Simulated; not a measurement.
# Band-structure calculation of K₂TiF₆

- system: K₂TiF₆ (P-3m1, 9 atoms in the cell)
- method: DFT LDA, scalar-relativistic, plane waves, PAW, no spin polarisation

The structure derives from an entry of the Crystallography Open Database. Figures and captions count atoms from 1; the log counts them from 0 in places.

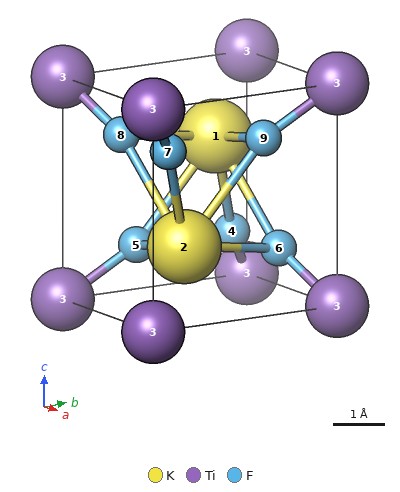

**Figure 1.** The structure (ball-and-stick view of the cell of the calculation, seen slightly off an axis; atoms are numbered from 1 in the order of the input).

## Summary

```tsv
quantity	value
outcome	converged
space group (tolerance 0.01 Å)	P-3m1 (164)
electrons treated	72
free energy	−10218.3595 eV
Fermi energy	4.789 eV
gap on the k-point mesh	5.05 eV
gap on the band path	5.05 eV
pressure	0.01 GPa
largest force (length of the vector)	0.001 eV/Å
hardware	2 threads of Intel Xeon (Granite Rapids), 96 GiB of memory available, shared host
wall time	41 s (CPU time 80 s)
peak memory	0.77 GiB
```

## Input file
```yaml
crystal:
  lattice:
    - [5.5424586377, 0.0, 0.0]
    - [-2.7712293188, 4.7999099797, 0.0]
    - [0.0, 0.0, 4.4450774127]
  atoms:
    - { symbol: K, position: [0.3333333333, 0.6666666667, 0.7043668557] }
    - { symbol: K, position: [0.6666666667, 0.3333333333, 0.2956331443] }
    - { symbol: Ti, position: [0.0, 0.0, 0.0] }
    - { symbol: F, position: [0.160698348, 0.839301652, 0.2317078598] }
    - { symbol: F, position: [0.160698348, 0.321396696, 0.2317078598] }
    - { symbol: F, position: [0.678603304, 0.839301652, 0.2317078598] }
    - { symbol: F, position: [0.839301652, 0.160698348, 0.7682921402] }
    - { symbol: F, position: [0.321396696, 0.160698348, 0.7682921402] }
    - { symbol: F, position: [0.839301652, 0.678603304, 0.7682921402] }
basis:
  ecutwfc: 420
kpoints:
  mp_grid: { grid: [6, 6, 6] }
  band_path:
    path:
      - [[0.0, 0.0, 0.0], [0.5, 0.0, 0.0], [0.33333333, 0.33333333, 0.0], [0.0, 0.0, 0.0], [0.0, 0.0, 0.5], [0.5, 0.0, 0.5], [0.33333333, 0.33333333, 0.5], [0.0, 0.0, 0.5]]
      - [[0.5, 0.0, 0.5], [0.5, 0.0, 0.0]]
      - [[0.33333333, 0.33333333, 0.5], [0.33333333, 0.33333333, 0.0]]
    npoints: 14
hamiltonian:
  xc: lda
scf:
  occupations: { method: gaussian, width: 0.02 }
  n_extra_bands: 22
output:
  forces: true
  stress: true
  eigenvalues: true
  populations: true
  dos: { projected: true, de: 0.02, nscf_kmesh: { grid: [9, 9, 9] } }
  bader: true
  write_density: true
  write_potential: true
  elf: true
  volumetric_format: npy
```

Launch command:
```bash
dft run input.yaml --threads 2 --pin off --max-ram 5120MiB --backend cpu --events-out ev --progress --plain --runs-dir out
```

## Output
```
scf.n_extra_bands = 22 over 36 filled bands (N_el = 72.0): the run solves 58 bands
Engine: dft, x86_64-unknown-linux-gnu
Pseudopotentials: kind: paw
Pseudopotential: K, paw, valence charge 9, recommended cutoff 420 eV (normal), K.paw
Pseudopotential: Ti, paw, valence charge 12, recommended cutoff 420 eV (normal), Ti.paw
Pseudopotential: F, paw, valence charge 7, recommended cutoff 420 eV (normal), F.paw
Functional definition: SPW92
  exchange = slater_x
  correlation = pw_c
Crystal: 9 atoms, lattice volume = 118.254 Å³
Basis set: ecut = 420 eV, 2331 PW (Γ)
Bands: 58, of which v1, the nominal top of the filled ones, is band 36 counted from 1 (35 counted from 0)
Symmetry: 12 space group operations
Space group: P-3m1 (ITA 164), of the structure as read, at distance tolerance 4.9e-5 Å
k-points: 34 of 216
Non-local potential: K, projectors of the file, l = 0: 3, l = 1: 2, l = 2: 2
Non-local potential: Ti, projectors of the file, l = 0: 3, l = 1: 2, l = 2: 3, l = 3: 1
Non-local potential: F, projectors of the file, l = 0: 2, l = 1: 2, l = 2: 1
PAW form: soft (Blöchl's): semilocal exchange-correlation on the pseudo side does not see the compensation charge
PAW frozen core: K, regenerated for the run's functional, and the local potential with it (the file was generated under x = pbe(κ = 0.804, μ = 0.2195149727645171), c = pbe(β = 0.06672455060314922))
PAW frozen core: Ti, regenerated for the run's functional, and the local potential with it (the file was generated under x = pbe(κ = 0.804, μ = 0.2195149727645171), c = pbe(β = 0.06672455060314922))
PAW frozen core: F, regenerated for the run's functional, and the local potential with it (the file was generated under x = pbe(κ = 0.804, μ = 0.2195149727645171), c = pbe(β = 0.06672455060314922))
PAW one-centre angular grid: K, 110 points (default); XC on 64 Gauss nodes
PAW one-centre angular grid: Ti, 590 points (default); XC on 64 Gauss nodes
PAW one-centre angular grid: F, 110 points (default); XC on 64 Gauss nodes
Initial density: superposition of atomic densities (neutral atoms: chi_scale 0, normalization atom), corrected by the library's trained network
Initial wavefunctions: pseudopotential atomic-orbital guess
Functional: x = slater, c = lda
SCF iter   1: F=—  HF=-10218.454753 eV  |F-HF|=—  |Δ(HF+E_count)|=         —  Δρ=2.03e-2  dr2=3.64e-1  ethr=1.77e-3  ⟨swp⟩=5.9  Hψ=8870  notcnv=0  defer=147
preconditioner: auto → Resta (q_TF=auto, 2.512 Å⁻¹)  ε∞=3.0  [insulator: Δε(μ)=4.769 eV  Ē_g=19.355 eV  σ=0.020 eV  W_gap=1.00  n_scr=26 (ndim 8)  ℏωp=27.3 eV  f_vac=0.043  D(μ)=0.00/eV (n_scr^D=0)  ε∞_Penn≈3.0]
SCF iter   2: F=—  HF=-10218.378717 eV  |F-HF|=—  |Δ(HF+E_count)|=   7.60e-2  Δρ=9.31e-3  dr2=8.07e-2  ethr=5.05e-4  ⟨swp⟩=2.0  Hψ=2957  notcnv=0  defer=569
SCF iter   3: F=—  HF=-10218.361408 eV  |F-HF|=—  |Δ(HF+E_count)|=   1.73e-2  Δρ=2.85e-3  dr2=6.66e-3  ethr=1.12e-4  ⟨swp⟩=2.0  Hψ=2189  notcnv=0  defer=569
SCF iter   4: F=—  HF=-10218.359558 eV  |F-HF|=—  |Δ(HF+E_count)|=   1.85e-3  Δρ=9.08e-4  dr2=5.41e-4  ethr=9.25e-6  ⟨swp⟩=2.6  Hψ=2440  notcnv=0  defer=569
SCF iter   5: F=—  HF=-10218.359462 eV  |F-HF|=—  |Δ(HF+E_count)|=   9.57e-5  Δρ=1.02e-4  dr2=9.37e-6  ethr=7.52e-7  ⟨swp⟩=1.9  Hψ=2199  notcnv=0  defer=569
SCF iter   6: F=—  HF=-10218.359466 eV  |F-HF|=—  |Δ(HF+E_count)|=   3.67e-6  Δρ=2.70e-5  dr2=4.40e-7  ethr=1.30e-8  ⟨swp⟩=2.0  Hψ=2058  notcnv=0  defer=569
SCF iter   7: F=-10218.359466 eV  HF=-10218.359466 eV  |F-HF|=6.06e-9  |Δ(HF+E_count)|=   2.71e-7  Δρ=3.36e-6  dr2=1.00e-8  ethr=1.39e-10  ⟨swp⟩=14.3  Hψ=13616  notcnv=0
SCF 1 converged in 7 iterations: F = -10218.359466 eV  dr2 = 1.00e-8
  greatest PAW one-centre occupation: 0.999 electrons in one spin orbital (limit 2), on the Ti atom at site 2 (counted from 0), in its partial waves of l = 0
NSCF: frozen V_eff on 129 k-points
NSCF: frozen V_eff on 88 k-points
SCF converged after 7 iterations
Free energy (F): -10218.359466 eV
Harris-Foulkes:  -10218.359466 eV  (|F-HF|=6.06e-9)
Internal energy: -10218.359466 eV  (E = F + TS)
E sigma→0 (E₀):  -10218.359466 eV
Fermi energy:    4.788760 eV
--- Per-component energies (eV) ---
  E_band       = -615.386780
  E_kinetic    = 2013.407613
  E_local      = -5683.796069  (includes V_loc(G=0)·N_el)
  E_nonlocal   = 489.900187
  E_hartree    = 2126.014862
  E_xc         = -833.165337
  E_vxc        = -1057.873238  (∫ρ·V_xc dr)
  E_paw        = -3605.753783  (= ΣΔE_a)
  E_vpaw       = -629.069022  (= ΣTr[D̂ρ^β])
  E_aug_tail   = 0.012193  (compensation charges beyond the density's cutoff)
  E_ewald      = -4726.499593
  E_core_change = 1.520461  (= ΣΔE_core)
  E_smearing   = -0.000000  (= −TS)
  E_closure    = 0.000000  (closes the sum)
  Σ components = -10218.359466   (vs F -10218.359466, Δ=0.00e0)
--- Forces (eV/Å), atoms counted from 1 ---
  atom   1  K     -0.00000000     0.00000000     0.00022061
  atom   2  K     -0.00000000    -0.00000000    -0.00022061
  atom   3  Ti     0.00000000     0.00000000     0.00000000
  atom   4  F     -0.00078179     0.00045137    -0.00083090
  atom   5  F     -0.00000000    -0.00090274    -0.00083090
  atom   6  F      0.00078179     0.00045137    -0.00083090
  atom   7  F      0.00078179    -0.00045137     0.00083090
  atom   8  F     -0.00078179    -0.00045137     0.00083090
  atom   9  F      0.00000000     0.00090274     0.00083090
  max |Σ_I F_I| component: 3.47e-18 eV/Å
--- Stress (GPa, compression-positive) ---
        0.006028       0.000000       0.000000
        0.000000       0.006028      -0.000000
        0.000000      -0.000000       0.006296
  P = ⅓ Tr σ = 0.0061 GPa (0.061 kbar)
--- Band table (eV; the first three rows and the last of 34) ---
  k-point 0: bands = ["-52.1504", "-28.8952", "-28.8952", "-28.8392", "-22.5258", "-22.4248", "-17.5938", "-17.0867", "-17.0867", "-16.7712", "-16.7712", "-16.7054", "-6.4537", "-6.4537", "-6.3382", "-6.1458", "-6.1458", "-6.0937", "-0.6757", "-0.4242", "-0.3071", "-0.3071", "0.0192", "0.0192", "0.3619", "0.6328", "0.6328", "1.1714", "1.1714", "1.4308", "1.9570", "1.9570", "2.1195", "2.1271", "2.1271", "2.2613", "7.3125", "7.3761", "7.3761", "10.4337", "10.4337", "10.6468", "13.8329", "13.9514", "13.9514", "14.3268", "14.3268", "14.3413", "14.3413", "15.1585", "16.3024", "16.3024", "16.6687", "17.7877", "18.4912", "18.4912", "18.6558", "20.5931"]
  k-point 1: bands = ["-52.1503", "-28.8949", "-28.8949", "-28.8405", "-22.5170", "-22.4270", "-17.5708", "-17.1116", "-17.1116", "-16.7471", "-16.7439", "-16.7439", "-6.4458", "-6.4458", "-6.3117", "-6.1748", "-6.1748", "-6.1138", "-0.5547", "-0.4356", "-0.3216", "-0.3216", "-0.0813", "-0.0813", "0.4389", "0.6288", "0.6288", "1.3226", "1.3226", "1.4711", "1.8715", "1.9384", "1.9384", "2.1875", "2.1875", "2.2157", "7.3358", "7.3744", "7.3744", "10.4252", "10.4252", "11.0043", "13.5118", "13.5118", "13.8791", "14.0383", "14.0383", "15.0924", "15.0924", "15.2541", "16.2682", "16.2682", "16.4233", "17.6151", "18.6863", "18.7035", "18.7035", "20.4944"]
  k-point 2: bands = ["-52.1503", "-28.8944", "-28.8944", "-28.8431", "-22.4967", "-22.4340", "-17.5168", "-17.1527", "-17.1527", "-16.8383", "-16.6979", "-16.6979", "-6.4206", "-6.4206", "-6.2582", "-6.2421", "-6.2421", "-6.1551", "-0.4096", "-0.3533", "-0.3533", "-0.2195", "-0.2195", "-0.2140", "0.4973", "0.5794", "0.5794", "1.3432", "1.5715", "1.6631", "1.6631", "1.9151", "1.9151", "2.1042", "2.2369", "2.2369", "7.3723", "7.3723", "7.3786", "10.3915", "10.3915", "11.9089", "13.1867", "13.1867", "13.7589", "13.7717", "13.7717", "15.4433", "15.7581", "15.7581", "16.0840", "16.2234", "16.2234", "17.2134", "18.7742", "19.0967", "19.0967", "20.2966"]
  k-point 33: bands = ["-52.1503", "-28.8947", "-28.8947", "-28.8439", "-22.4566", "-22.4566", "-17.3609", "-17.2431", "-17.2431", "-16.7926", "-16.7475", "-16.7475", "-6.3111", "-6.3111", "-6.2923", "-6.1379", "-6.1298", "-6.1298", "-0.6949", "-0.6949", "-0.2357", "-0.2357", "0.0115", "0.4318", "0.4318", "0.5596", "0.5829", "1.2928", "1.3819", "1.4197", "1.4197", "1.7255", "1.8205", "1.8205", "2.1065", "2.1065", "7.4179", "7.4179", "7.5354", "10.2133", "10.2133", "13.8901", "13.8901", "13.9538", "13.9951", "14.4906", "14.4906", "14.6833", "15.4735", "15.8472", "15.8472", "16.8536", "16.8536", "17.0832", "17.0832", "17.1617", "19.1303", "19.6737"]
--- Löwdin populations: 9 sites ---
  site symbol       q [e]
     0      K      8.1874
     1      K      8.1874
     2     Ti     10.4995
     3      F      7.4819
     4      F      7.4819
     5      F      7.4819
     6      F      7.4819
     7      F      7.4819
     8      F      7.4819
  spilling = 0.003256 (of n_electrons = 72.000000)
--- Bader charges: 9 sites ---
  site symbol  charge [e]  shift [e]
     0      K      0.8842     0.0000
     1      K      0.8842     0.0000
     2     Ti      2.3969     0.0077
     3      F     -0.6942     0.0013
     4      F     -0.6942     0.0013
     5      F     -0.6942     0.0013
     6      F     -0.6942     0.0013
     7      F     -0.6942     0.0013
     8      F     -0.6942     0.0013
  estimated error of the sums over rays = 5.8e-4 e
```

## File populations.tsv
```
# site	symbol	l	j	q
# orbitals = lowdin
# n_electrons = 72.000000
# spilling = 0.003256
0	K	0_3S	-	1.980414
0	K	0_4S	-	0.229003
0	K	1_3P	-	5.977977
1	K	0_3S	-	1.980414
1	K	0_4S	-	0.229003
1	K	1_3P	-	5.977977
2	Ti	0_3S	-	1.922197
2	Ti	0_4S	-	0.373213
2	Ti	1_3P	-	5.993721
2	Ti	2_3D	-	2.210401
3	F	0_2S	-	1.896634
3	F	1_2P	-	5.585236
4	F	0_2S	-	1.896634
4	F	1_2P	-	5.585236
5	F	0_2S	-	1.896634
5	F	1_2P	-	5.585236
6	F	0_2S	-	1.896634
6	F	1_2P	-	5.585236
7	F	0_2S	-	1.896634
7	F	1_2P	-	5.585236
8	F	0_2S	-	1.896634
8	F	1_2P	-	5.585236
```

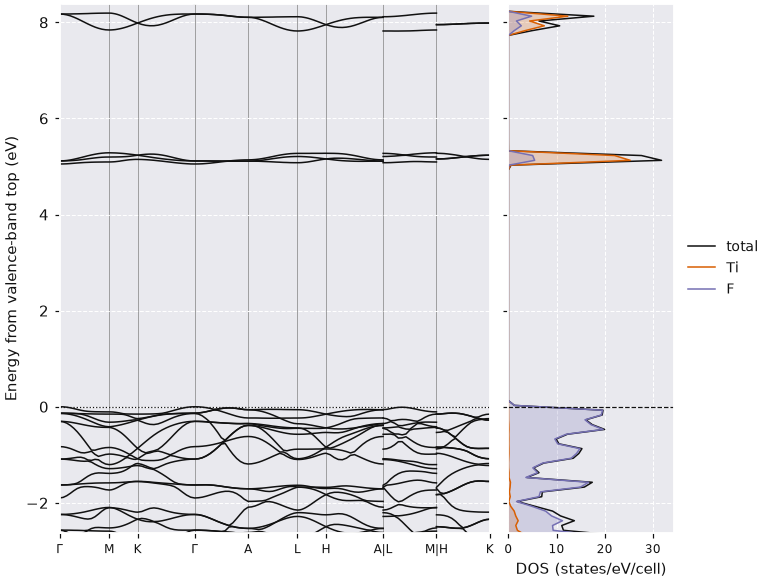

**Figure 2.** Band structure along Γ–M–K–Γ–A–L–H–A|L–M|H–K and density of states (projected on Löwdin-orthogonalised atomic shells), with energies from the valence-band top. There is a gap of 5.05 eV on this path, direct, at Γ.

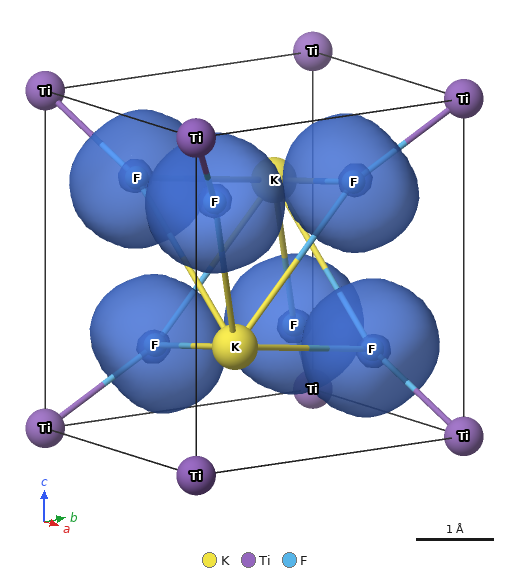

**Figure 3.** Isosurface of the ELF at 0.6 (blue), seen slightly off an axis. Core shells and regions of very low density are left out. Sticks mark near contacts. The outline is the cell set on symmetry axes. Profiles from the grid: Ti–F (1.85 Å): the ELF peaks at about 0.80 in the valence shell of F, 0.6 Å from its nucleus, and drops to about 0.20 between the two atoms. K–F (2.68 Å): the ELF is about 0.05 at the midpoint, which marks a contact without a shared pair. The plotted fields are those of the smooth pseudo-waves, so they aren't physical inside the PAW spheres.

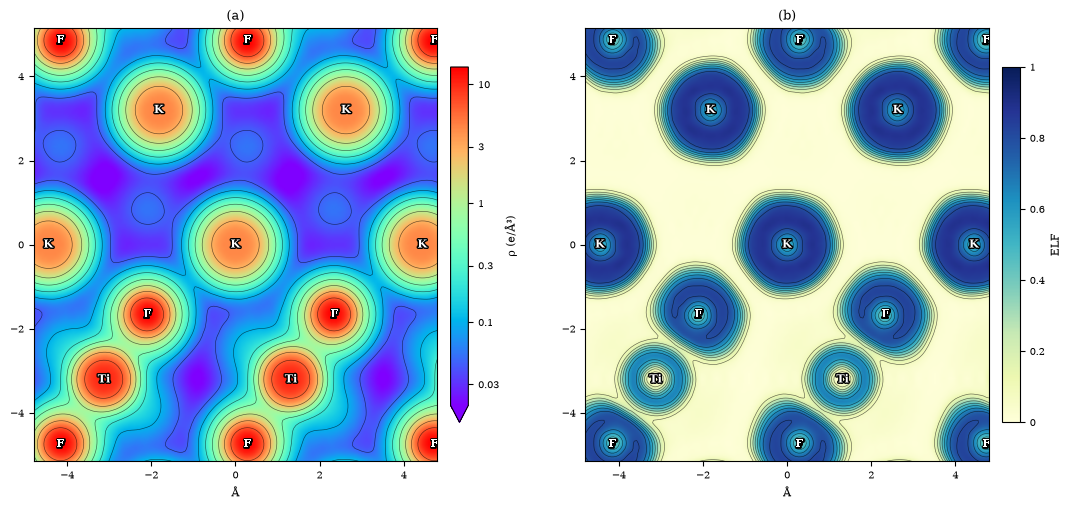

**Figure 4.** (a) valence electron density; (b) ELF on the (110) plane of the conventional cell. Atoms in the plane: K, Ti and F. Ti–F (1.85 Å): ρ at the midpoint is about 0.85 e/Å³; the ELF peaks at about 0.80 in the valence shell of F, 0.6 Å from its nucleus, and drops to about 0.20 between the two atoms. K–F (2.68 Å): ρ at the midpoint is about 0.11 e/Å³; the ELF is about 0.05 at the midpoint (a contact without a shared pair). Away from the nuclei the density in this plane falls to 0.02 e/Å³ at its lowest. The strong features right at K and Ti lie inside the PAW spheres (semicore, d or f shells) and say nothing about bonding.

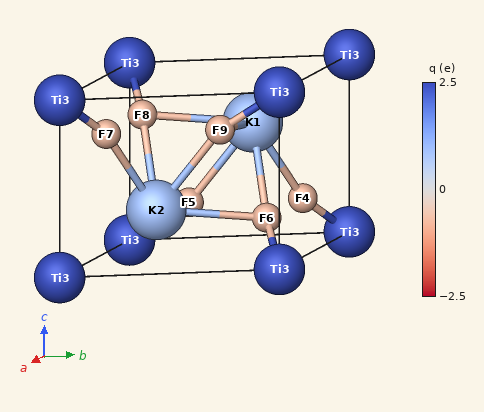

**Figure 5.** Bader charges, as the colour of each atom (ball-and-stick view of the cell of the calculation, seen slightly off an axis; atoms are numbered from 1 in the order of the input). By element: K +0.88, Ti +2.40 and F −0.69 e.
